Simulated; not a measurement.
System: CuCl, space group F-43m (No. 216).

The given structure:
```yaml
crystal:
  lattice:
    - [0.00000, 2.67824, 2.67824]
    - [2.67824, 0.00000, 2.67824]
    - [2.67824, 2.67824, 0.00000]
  atoms:
    - { symbol: Cu, position: [0.00000, 0.00000, 0.00000] }
    - { symbol: Cl, position: [0.75000, 0.75000, 0.75000] }
```

Computed with an electronic-structure code: plane-wave density functional theory, PAW datasets, Gaussian smearing 0.05 eV: equation of state, the given cell scaled in volume with shape and atoms relaxed at each volume (as far as symmetry leaves them free); third-order Birch-Murnaghan fit. Level: r2SCAN, no spin polarisation.

| setting | value |
| --- | --- |
| PAW set | soft_2 |
| wave cutoff | 500 eV |
| k mesh | 12×12×12 |

V(given) is 19.21 Å³/atom.

Predict the energy above the given cell and pressure against V/V(given). The V/V(given) takes the values 0.96, 0.98, 1.00, 1.02, 1.04, 1.07.

A third-order Birch–Murnaghan fit gives V0 = 19.22 Å³/atom, B0 = 56.9 GPa and B′ = 5.1. The energy above the given cell is 6.03 meV/atom at V/V(given) 0.96 and 14.42 meV/atom at 1.07; the lowest computed point is at V/V(given) 1.00 (0.00 meV/atom). The pressure falls from 2.601 GPa at V/V(given) 0.96 to −3.228 GPa at 1.07, and changes sign near 1.00.

```
V/V(given)  energy above the given cell (meV/atom)  pressure (GPa)
      0.96                                    6.03           2.601
      0.98                                    1.47           1.233
      1.00                                    0.00           0.022
      1.02                                    1.26          -1.052
      1.04                                    4.95          -2.002
      1.07                                   14.42          -3.228
```

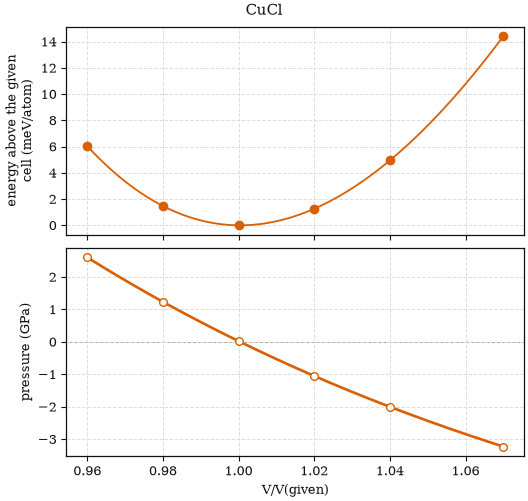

Timing: 6 of the runs behind this (r2SCAN single point; inputs of 2 atoms) needed 1.3 to 7.7 s of wall time each (median 1.4 s), on 4 threads of Intel Xeon 6975P-C (Granite Rapids). Launch command: `dft run input.yaml --threads 4 --pin off --max-ram 7168MiB --backend cpu --events-out ev --progress --plain --runs-dir out`. The hosts were shared with other jobs. The program was a development build.
